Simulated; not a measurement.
## Single-point calculation, with input and output: Ta

Ta (Fm-3m, 8 atoms in the cell), computed with DFT r2SCAN, scalar-relativistic, plane waves, PAW, no spin polarisation.

The structure derives from an entry of the Crystallography Open Database. It belongs to a series of runs on one base structure; here: the relaxed cell repeated 8 times. Figures and captions count atoms from 1; the log counts them from 0 in places.

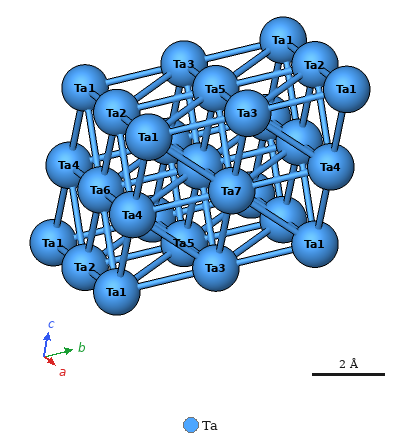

*The input geometry (ball-and-stick view of the cell of the calculation, seen slightly off an axis; atoms are numbered from 1 in the order of the input). An atom can appear more than once, as a periodic image.*

Near neighbours in the periodic cell (some may lie outside the picture): Ta has 12 Ta at 2.98 Å.

**Input file**
```yaml
crystal:
  lattice:
    - [-4.2078571111, 4.2078571111, 0.0]
    - [-4.2078571111, 0.0, 4.2078571111]
    - [0.0, 4.2078571111, 4.2078571111]
  atoms:
    - { symbol: Ta, position: [0.0, 0.0, 0.0] }
    - { symbol: Ta, position: [0.5, 0.0, 0.0] }
    - { symbol: Ta, position: [0.0, 0.5, 0.0] }
    - { symbol: Ta, position: [0.0, 0.0, 0.5] }
    - { symbol: Ta, position: [0.5, 0.5, 0.0] }
    - { symbol: Ta, position: [0.5, 0.0, 0.5] }
    - { symbol: Ta, position: [0.0, 0.5, 0.5] }
    - { symbol: Ta, position: [0.5, 0.5, 0.5] }
basis:
  ecutwfc: 500
kpoints:
  mp_grid: { grid: [12, 12, 12] }
hamiltonian:
  xc: r2scan
scf:
  occupations: { method: gaussian, width: 0.15 }
output:
  forces: true
  stress: true
  eigenvalues: true
  write_density: true
  write_potential: true
  elf: true
  volumetric_format: npy
```

Hardware: 1 thread of AMD EPYC (Zen 5), 32 GiB of memory available, shared host.

Command:
```bash
dft run input.yaml --threads 1 --pin off --max-ram 2560MiB --backend cpu --events-out ev --progress --plain --runs-dir out
```

**Log**
```
Engine: dft, x86_64-unknown-linux-gnu
Pseudopotentials: kind: paw
Pseudopotential: Ta, paw, valence charge 13, recommended cutoff 500 eV (meta_gga), Ta.paw
Functional definition: r2SCAN
  parameter k0 = 0.174
  parameter k1 = 0.065
  parameter a1 = 4.9479
  exchange = r2scan_x(k0 = k0, k1 = k1, a1 = a1)
  correlation = r2scan_c
Crystal: 8 atoms, lattice volume = 149.009 Å³
Basis set: ecut = 500 eV, 3767 PW (Γ), exchange–correlation on 180×180×180 points (64 copies of the dense FFT grid, shifted against one another)
Bands: 63, of which v1, the nominal top of the filled ones, is band 52 counted from 1 (51 counted from 0)
Symmetry: 384 space group operations
Space group: Fm-3m (ITA 225), of the structure as read, at distance tolerance 5.3e-5 Å
k-points: 72 of 1728
Non-local potential: Ta, projectors of the file, l = 0: 3, l = 1: 2, l = 2: 2, l = 3: 1
PAW form: soft (Blöchl's): semilocal exchange-correlation on the pseudo side does not see the compensation charge
PAW frozen core: Ta, regenerated for the run's functional (the file was generated under x = pbe(κ = 0.804, μ = 0.2195149727645171), c = pbe(β = 0.06672455060314922))
PAW one-centre angular grid: Ta, 590 points (default); XC on 160 Gauss nodes
Initial density: superposition of atomic densities (neutral atoms: chi_scale 0, normalization atom), corrected by the library's trained network
Initial wavefunctions: pseudopotential atomic-orbital guess
Functional: x = r2scan, c = r2scan; τ floored in thin density (d = 2e-4 eV/Å³)
SCF iter   1: F=—  HF=-79552.505106 eV  |F-HF|=—  |Δ(HF+E_count)|=         —  Δρ=6.78e-3  dr2=2.06e-2  dr2_τ=1.30e-1  ethr=1.77e-3  ⟨swp⟩=5.7  Hψ=17649  notcnv=0  defer=1
preconditioner: auto → Kerker (q_TF=auto, 2.570 Å⁻¹)  [metal: Δε(μ)=0.009 eV  Ē_g=3.979 eV  σ=0.150 eV  W_gap=0.04  n_scr=50 (ndim 8)  ℏωp=19.2 eV  f_vac=0.000  D(μ)=8.59/eV (n_scr^D=64)]
SCF iter   2: F=—  HF=-79552.648262 eV  |F-HF|=—  |Δ(HF+E_count)|=   1.43e-1  Δρ=4.75e-3  dr2=1.21e-2  dr2_τ=2.61e-3  ethr=1.98e-5  ⟨swp⟩=2.0  Hψ=8700  notcnv=0  defer=1
SCF iter   3: F=—  HF=-79552.659563 eV  |F-HF|=—  |Δ(HF+E_count)|=   1.13e-2  Δρ=3.70e-4  dr2=1.36e-4  dr2_τ=1.36e-4  ethr=1.17e-5  ⟨swp⟩=3.0  Hψ=8708  notcnv=0  defer=1
SCF iter   4: F=—  HF=-79552.659687 eV  |F-HF|=—  |Δ(HF+E_count)|=   1.24e-4  Δρ=1.54e-4  dr2=2.89e-5  dr2_τ=1.46e-6  ethr=1.31e-7  ⟨swp⟩=2.0  Hψ=5941  notcnv=0  defer=1
SCF iter   5: F=—  HF=-79552.659784 eV  |F-HF|=—  |Δ(HF+E_count)|=   9.73e-5  Δρ=1.69e-5  dr2=1.46e-7  dr2_τ=1.01e-7  ethr=2.78e-8  ⟨swp⟩=2.0  Hψ=7232  notcnv=0  defer=1
SCF iter   6: F=-79552.659784 eV  HF=-79552.659784 eV  |F-HF|=1.43e-8  |Δ(HF+E_count)|=   1.55e-7  Δρ=5.53e-6  dr2=2.03e-8  dr2_τ=4.19e-9  ethr=9.62e-11  ⟨swp⟩=13.9  Hψ=30517  notcnv=0
SCF 1 converged in 6 iterations: F = -79552.659784 eV  dr2 = 2.03e-8
  greatest PAW one-centre occupation: 0.998 electrons in one spin orbital (limit 2), on the Ta atom at site 7 (counted from 0), in its partial waves of l = 0
SCF converged after 6 iterations
Free energy (F): -79552.659784 eV
Harris-Foulkes:  -79552.659784 eV  (|F-HF|=1.43e-8)
Internal energy: -79552.564530 eV  (E = F + TS)
E sigma→0 (E₀):  -79552.612157 eV
Entropy (-TS):   -0.095254 eV (-11.907 meV/atom)
Fermi energy:    18.195551 eV
--- Per-component energies (eV) ---
  E_band       = -1006.701368
  E_kinetic    = 2927.785679
  E_local      = -4530.822253  (includes V_loc(G=0)·N_el)
  E_nonlocal   = 114.676821
  E_hartree    = 1562.297451
  E_xc         = -1632.659000
  E_vxc        = -1771.674773  (∫ρ·V_xc dr)
  E_paw        = -67381.496592  (= ΣΔE_a)
  E_vpaw       = -960.128923  (= ΣTr[D̂ρ^β])
  E_aug_tail   = 0.000684  (compensation charges beyond the density's cutoff)
  E_vtau       = 88.865301  (kinetic-family band-sum trace: ∫τ·v_τ [+ j·A + Jᵃ·Aᵃ] dr)
  E_ewald      = -10606.297078
  E_core_change = -6.050242  (= ΣΔE_core)
  E_smearing   = -0.095254  (= −TS)
  E_closure    = -0.000000  (closes the sum)
  Σ components = -79552.659784   (vs F -79552.659784, Δ=0.00e0)
--- Forces (eV/Å), atoms counted from 1 ---
  atom   1  Ta    -0.00000000    -0.00000000     0.00000000
  atom   2  Ta    -0.00000000    -0.00000000    -0.00000000
  atom   3  Ta    -0.00000000    -0.00000000     0.00000000
  atom   4  Ta    -0.00000000    -0.00000000     0.00000000
  atom   5  Ta    -0.00000000    -0.00000000     0.00000000
  atom   6  Ta    -0.00000000     0.00000000    -0.00000000
  atom   7  Ta    -0.00000000    -0.00000000     0.00000000
  atom   8  Ta    -0.00000000    -0.00000000    -0.00000000
  max |Σ_I F_I| component: 8.28e-29 eV/Å
--- Stress (GPa, compression-positive) ---
        0.015977       0.000000      -0.000000
       -0.000000       0.015977      -0.000000
        0.000000       0.000000       0.015977
  P = ⅓ Tr σ = 0.0160 GPa (0.160 kbar)
--- Band table (eV; the first three rows and the last of 72) ---
  k-point 0: bands = ["-51.2315", "-51.1308", "-51.1308", "-51.1308", "-51.1308", "-51.0978", "-51.0978", "-51.0978", "-17.6392", "-17.6392", "-17.6392", "-17.6392", "-17.5692", "-17.5692", "-17.5692", "-16.9318", "-16.9318", "-16.9318", "-16.9318", "-16.9318", "-16.9318", "-16.6850", "-16.6850", "-16.6850", "-16.6850", "-16.6850", "-16.6850", "-16.6850", "-16.6850", "-16.5406", "-16.5406", "-16.5406", "9.6190", "13.3348", "13.3348", "13.3348", "13.3348", "13.5956", "13.5956", "13.5956", "14.6329", "14.6329", "14.6329", "18.5241", "18.5241", "18.5241", "18.5241", "18.5241", "18.5241", "18.5241", "18.5241", "18.6970", "18.6970", "18.6970", "18.7045", "18.7045", "18.7045", "18.7045", "21.0895", "21.0895", "21.0895", "21.9839", "21.9839"]
  k-point 1: bands = ["-51.2298", "-51.1325", "-51.1302", "-51.1302", "-51.1302", "-51.0984", "-51.0984", "-51.0984", "-17.6312", "-17.6312", "-17.6312", "-17.6217", "-17.5602", "-17.5602", "-17.5602", "-16.9389", "-16.9389", "-16.9389", "-16.9277", "-16.9277", "-16.9277", "-16.6971", "-16.6971", "-16.6971", "-16.6893", "-16.6893", "-16.6893", "-16.6826", "-16.6826", "-16.5608", "-16.5432", "-16.5432", "9.6925", "13.3134", "13.3991", "13.3991", "13.3991", "13.6440", "13.6440", "13.6440", "14.6785", "14.6785", "14.6785", "18.2976", "18.2976", "18.2976", "18.5506", "18.5506", "18.5707", "18.5869", "18.5869", "18.5869", "18.6285", "18.7326", "18.7326", "18.7573", "18.7573", "18.7573", "20.8748", "20.8748", "20.8748", "21.9471", "21.9471"]
  k-point 2: bands = ["-51.2248", "-51.1376", "-51.1286", "-51.1286", "-51.1286", "-51.1000", "-51.1000", "-51.1000", "-17.6081", "-17.6081", "-17.6081", "-17.5702", "-17.5350", "-17.5350", "-17.5350", "-16.9584", "-16.9584", "-16.9584", "-16.9157", "-16.9157", "-16.9157", "-16.7322", "-16.7322", "-16.7322", "-16.7019", "-16.7019", "-16.7019", "-16.6755", "-16.6755", "-16.6194", "-16.5506", "-16.5506", "9.9090", "13.2367", "13.5855", "13.5855", "13.5855", "13.7842", "13.7842", "13.7842", "14.8137", "14.8137", "14.8137", "17.8856", "17.8856", "17.8856", "18.2319", "18.4388", "18.6276", "18.6276", "18.6802", "18.6802", "18.6802", "18.7742", "18.7742", "18.7742", "18.8323", "18.8323", "20.3243", "20.3243", "20.3243", "21.8511", "21.8511"]
  k-point 71: bands = ["-51.1549", "-51.1549", "-51.1549", "-51.1549", "-51.1073", "-51.1073", "-51.1073", "-51.1073", "-17.3304", "-17.3304", "-17.3304", "-17.3304", "-17.2021", "-17.2021", "-17.2021", "-17.2021", "-17.1847", "-17.1847", "-17.1847", "-17.1847", "-16.8238", "-16.8238", "-16.8238", "-16.8238", "-16.8175", "-16.8175", "-16.8175", "-16.8175", "-16.6814", "-16.6814", "-16.6814", "-16.6814", "13.1376", "13.1376", "13.1376", "13.1376", "15.8106", "15.8106", "15.8106", "15.8106", "16.1018", "16.1018", "16.1018", "16.1018", "16.5025", "16.5025", "16.5025", "16.5025", "16.9501", "16.9501", "16.9501", "16.9501", "18.2464", "18.2464", "18.2464", "18.2464", "20.7343", "20.7343", "20.7343", "20.7343", "20.7963", "20.7963", "20.7963"]
```

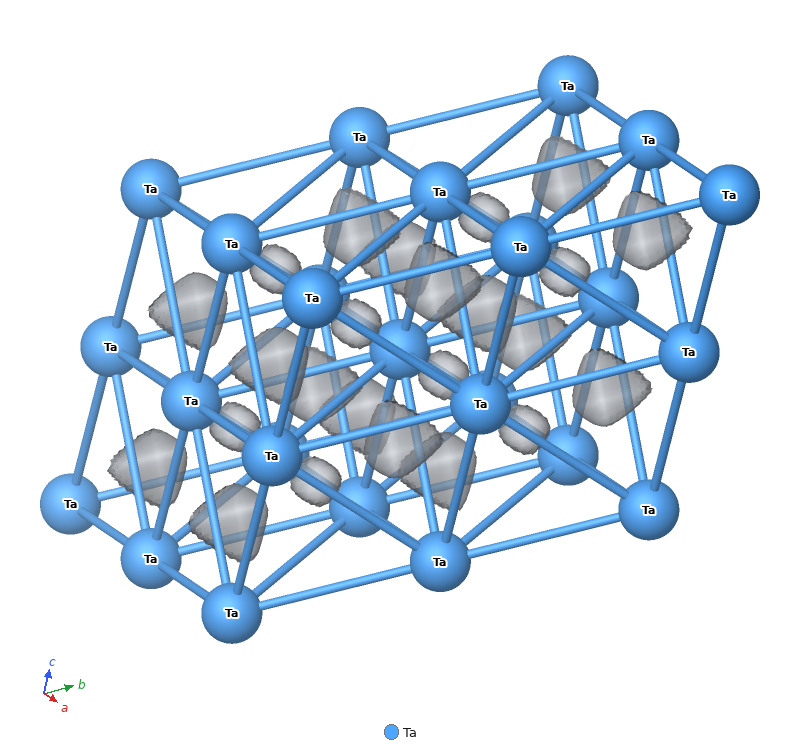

*Isosurface of the electron localisation function at 0.55 (grey), seen slightly off an axis. Core shells and regions of very low density are left out. Sticks mark near contacts. The outline is the calculation cell.*

Along the contacts the grid gives the following. Ta–Ta (2.98 Å): the ELF is about 0.30 at the midpoint; no shared electron pair. The plotted fields are those of the smooth pseudo-waves, so they aren't physical inside the PAW spheres.

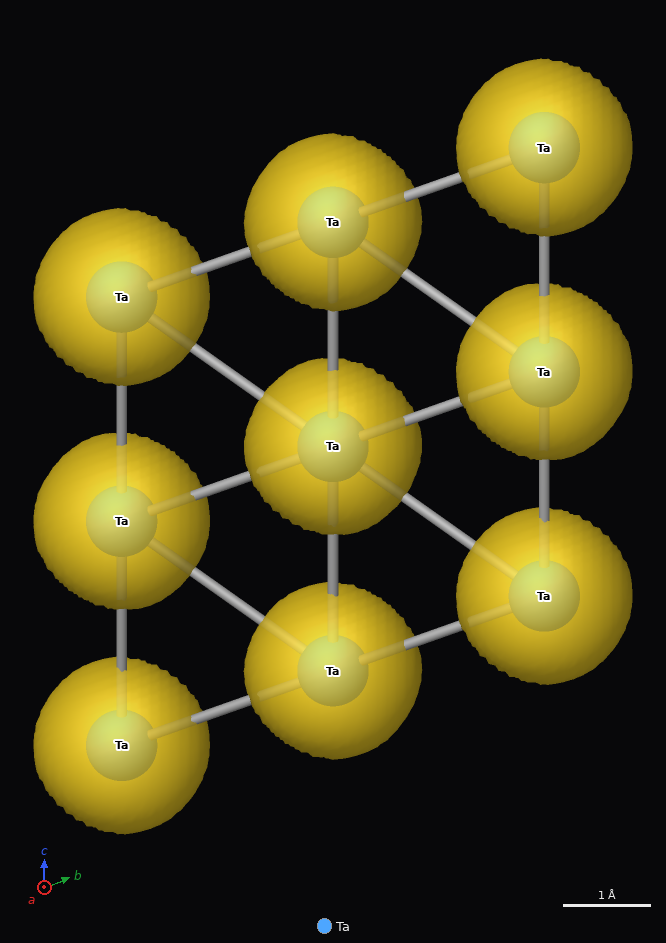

*Isosurface of the valence pseudo-density at 0.6 e/Å³ (yellow), seen along the a axis. Sticks mark near contacts. The outline is the calculation cell.*

At this value the density breaks into separate islands; it holds about 70 % of the electrons treated as valence (semicore included). It is pinched off along the Ta–Ta (2.98 Å) contacts. On the grid the lowest density along these lines, outside the cores, is 0.27 e/Å³ (Ta–Ta, 2.98 Å).

**Results in brief**

```csv
quantity,value
outcome,converged
space group (tolerance 0.01 Å),Fm-3m (225)
electrons treated,104
free energy,−79552.6598 eV
Fermi energy,18.196 eV
gap on the k-point mesh,none (metallic)
pressure,0.02 GPa
largest force (length of the vector),under 0.001 eV/Å
wall time,27 s
peak memory,1.2 GiB
```

Spin–orbit coupling is left out, which matters for Ta.
